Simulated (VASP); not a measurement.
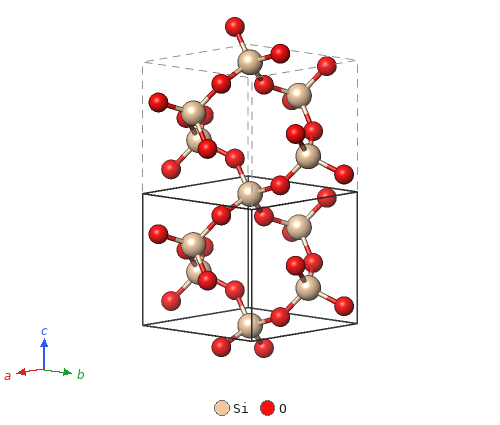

SiO2 (space group P3_121, No. 152). Coordinates: the geometry relaxed with VASP, VASP Kohn-Sham DFT of a periodic cell, PBE with D3(BJ), VASP PAW PBE potentials, recommended.

Bonds are taken as O–Si below 1.8 Å; no other contact counts. Simplification: prune 0- and 1-connected atoms, fold 2-connected ones into links.

What kind of net remains, and which atoms are its nodes?

A uninodal 4-connected, three-periodic net: Si is a 4-connected node. O becomes part of the edges.

Does the net have a name?

It is the qtz net, known from quartz.

Is the net interpenetrated?

It is a single net, without interpenetration.

Give the first ten terms of the coordination sequence (nodes one, two, three … edges away).

Si: 4, 12, 30, 52, 80, 116, 156, 204, 258, 318.

Give the point symbol of each node (shortest cycle at each angle).

Si: 6⁴·8².

The simplified net, drawn on the atoms' positions. Nodes are coloured by element. Short stubs are edges that leave the cut-out.

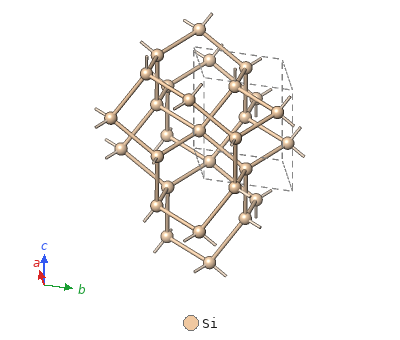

The PBE+D3(BJ) cell relaxation behind this (9 atoms in its input) took 6.9 min of wall time on 4 MPI ranks of Intel Xeon Platinum 8259CL (Skylake/Cascade Lake). Launch command: `mpirun -np 4 vasp_std > vasp.out`. The host was shared with other jobs.
